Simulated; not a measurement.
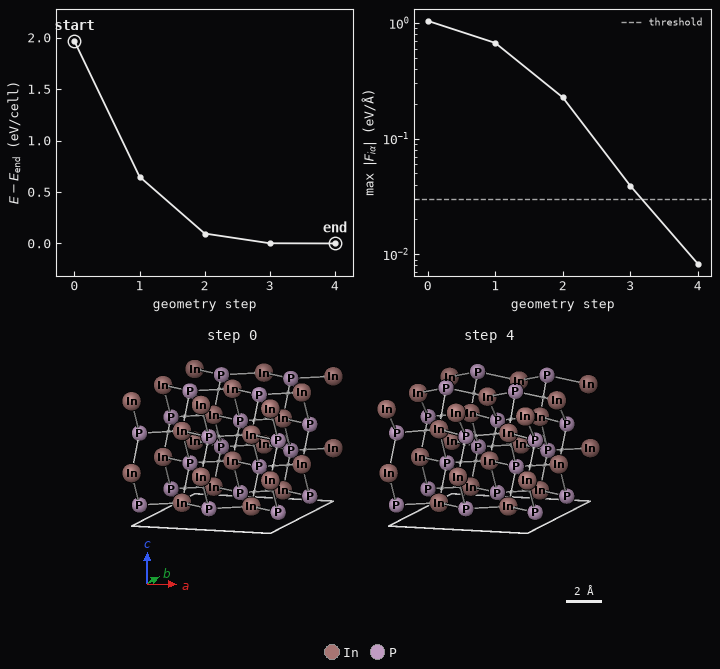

First and last geometry of a constrained relaxation of a slab of composition InP (cut from the F-43m phase), with the history of the run. Style: ball-and-stick. Shown: the cell of the calculation, outlined in the plane, without the vacuum (origin shifted), slightly off an axis.

Case: clean slab, lower planes held. The slab is the (1 1 0) face of InP. 16 atoms are held fixed.

These are results of an electronic-structure code, DFT PBE, scalar-relativistic, plane waves, PAW, not measurements. Set-up: plane-wave cutoff 420 eV; k-point mesh 2 × 2 × 1; occupations gaussian; smearing width 0.05 eV; no spin polarisation; dipole correction; atoms relaxed in a fixed cell; force threshold 0.03 eV/Å; at most 70 steps.

Question: Read the history and describe the run.

Answer: It converged. Over 4 geometry steps the energy falls by 1.965 eV per cell of the calculation. The largest force component left free by the constraints goes from 1 to 0.0083 eV/Å. The largest moves, 0.55 Å, are those of In atoms. Largest moves by element: In 0.55 Å, P 0.26 Å. The cell stays as it was. Some distances before and after: In–P 2.581 → 2.655 Å, In–P 2.581 → 2.533 Å, In–P 2.581 → 2.609 Å, In–P 2.581 → 2.573 Å. Bond angles that change, for instance: In–P–In 109.5° → 92.7°, In–P–In 109.5° → 96.2°, P–In–P 109.5° → 122.4°.

A run of the PBE relaxation behind this (32 atoms in its input) took 3.1 min of wall time on 4 threads of Arm Neoverse V1, with a peak memory of 7.2 GiB. The command was `dft run input.yaml --threads 4 --pin off --max-ram 10240MiB --backend cpu --events-out ev --progress --plain --runs-dir out`. The host was shared with other jobs. The program was a development build.
